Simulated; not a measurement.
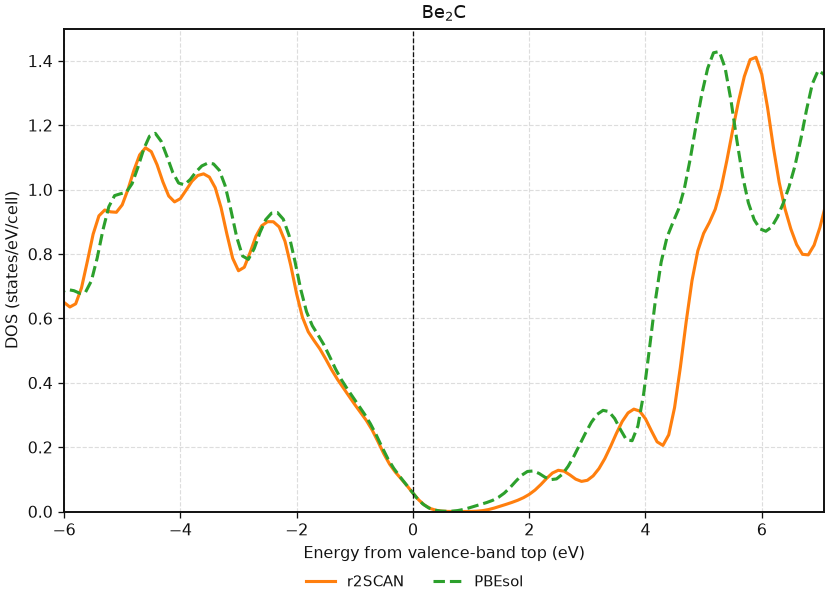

Total densities of states of antifluorite-type Be₂C, space group Fm-3m (No. 225), 3 atoms in the primitive cell (cubic a = 4.330 Å), by two methods on the same cell. The DOS curves are built from the levels of the k mesh with Gaussians 0.55 eV wide, which also blur the band edges; ripples of that width can come from the mesh. Each is counted from its own valence-band top.

What changes from one method to the other?

r2SCAN gives a gap of 1.53 eV and PBEsol gives a gap of 1.07 eV. No single filled peak stands out in both curves.

Settings. r2SCAN: built-in PAW, no spin polarisation, no spin-orbit coupling, 11×11×11 k mesh, 500 eV cutoff, Fermi-Dirac smearing of 0.05 eV. PBEsol: built-in PAW, no spin polarisation, no spin-orbit coupling, 11×11×11 k mesh, 420 eV cutoff, Fermi-Dirac smearing of 0.05 eV.

Gaps are the smallest over all k points computed. The k mesh misses the band edges, so the gap on the mesh is wider than the one along the path. The PAW data sets were made with another functional. LDA, GGA and most meta-GGA functionals understate gaps.

Wall times with 3 atoms in the input: PBEsol band structure, 0.9 s; r2SCAN band structure, 1.7 s. They ran on 2 threads of AMD EPYC 7B13 (Zen 3). This isn't a like-for-like benchmark. The hosts were shared with other jobs. The program was a development build.
